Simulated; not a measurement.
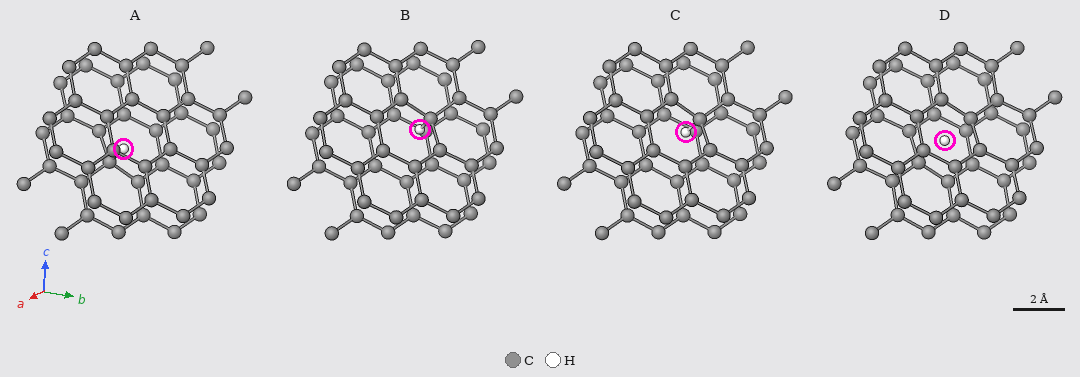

4 geometries from a converged minimum-energy path of a defect cell of composition HC$_{32}$ (33 atoms in the cell), shuffled. Style: ball-and-stick. Shown: the atoms within 5.0 Å of the middle of the path, slightly off an axis. The moving atom is ringed, with any periodic copies. Bonds to atoms that aren't drawn are left out.

Computed with DFT PBE+D3(BJ), scalar-relativistic, plane waves, PAW. Set-up: plane-wave cutoff 420 eV; k-point mesh 2 × 2 × 2; Gaussian smearing 0.02 eV; spin collinear; 5 movable images; climbing image.

Q: One of them is the converged climbing image. Which?

A: D. In order along the path, whose images run from 0 to 6: B (image 0, 0.00 eV), C (image 1, +0.08 eV), D (image 3, +1.00 eV), A (image 5, +0.08 eV). The H atom travels furthest, 1.52 Å from end to end, along [1 −1 −1], on a path that bends up to 0.10 Å away from the straight line. At the highest image its nearest neighbour (C) is 1.58 Å away, against 1.12 Å at the start, and the surrounding atoms stand up to 0.17 Å off the mean of their end positions. Breaking: C–H (1.12 → 2.44 Å). Forming: C–H (2.44 → 1.12 Å).

Limits of the set-up: the k-point mesh may be coarse for a cell with partly filled bands; the periodic images lie only 6.6 Å apart, so the values are limited by the cell's size.

Cost: a run of the PBE+D3(BJ) path search behind this (33 atoms in its input) took 4.8 min of wall time on 4 threads of Intel Xeon at 2.6 GHz (Ice Lake), with a peak memory of 1.6 GiB. Command: `dft run input.yaml --threads 4 --pin off --max-ram 8192MiB --backend cpu --events-out ev --progress --plain --runs-dir out`. The host was shared with other jobs. The program was a development build.
